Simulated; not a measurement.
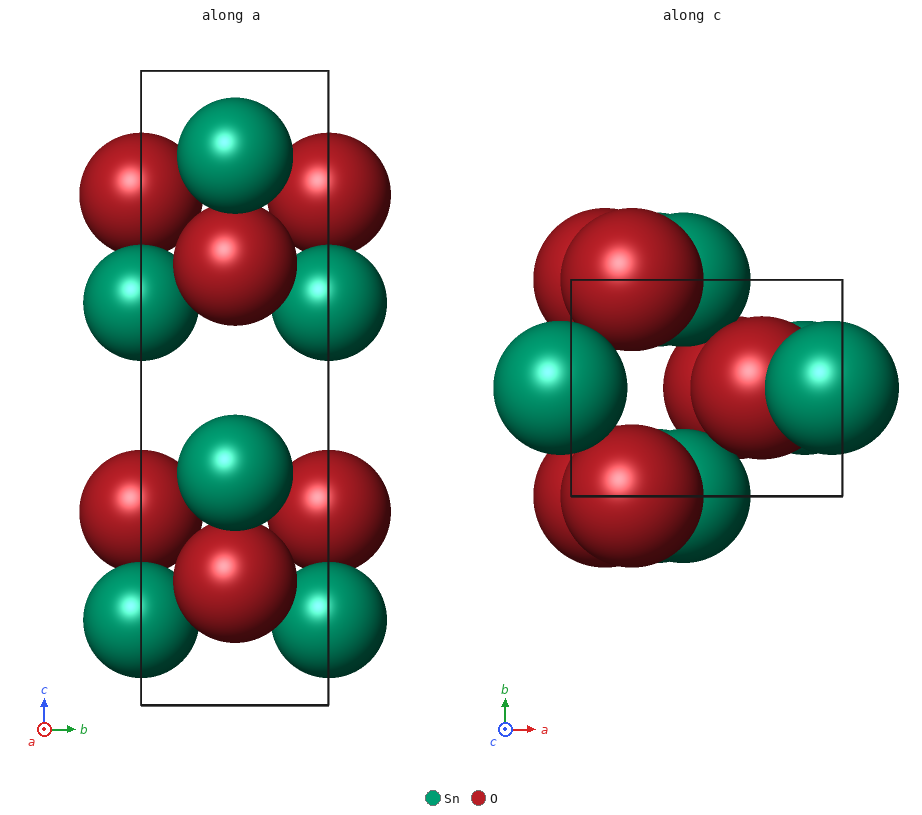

The crystal in a space-filling representation, seen along the a axis and along the c axis. The lines enclose the conventional unit cell; boundary atoms appear with their images.

SnO, space group Pm (No. 6), a = 4.22 Å, b = 3.36 Å, c = 11.38 Å, α = 90.00°, β = 94.26°, γ = 90.00°.

All computed values are from the program, DFT r2SCAN, scalar-relativistic, plane waves, PAW. Settings: plane-wave cutoff 500 eV, k-points about 0.25 Å⁻¹ apart, Gaussian smearing of 0.05 eV, no spin polarisation.

> What is the band gap, if any?

A semiconductor at this level, with a gap of 1.59 eV on the k-mesh (the true edges may lie between mesh points, so the gap can be somewhat smaller).

> Under what pressure is the structure?

The computed pressure is -2.7 GPa (stretched: it would shrink). The stress isn't hydrostatic: its largest component is 3.6 GPa in size.

Starting structure: a structure listed in the Materials Project. The cell was then strained or its atoms displaced on purpose. It went into a calculation with the program.

At this level of theory the cell isn't at rest (force components up to 0.8 eV/Å), so its distances can differ from those at equilibrium, the more so the softer the solid.

The r2SCAN single point behind this (8 atoms in its input) took 30 s (wall time) on 2 threads of virtual AMD Turin (Zen 5), with a peak memory of 0.85 GiB. The command was `dft run input.yaml --threads 2 --pin off --max-ram 5120MiB --backend cpu --events-out ev --progress --plain --runs-dir out`. The host was shared, and the program was a development build.
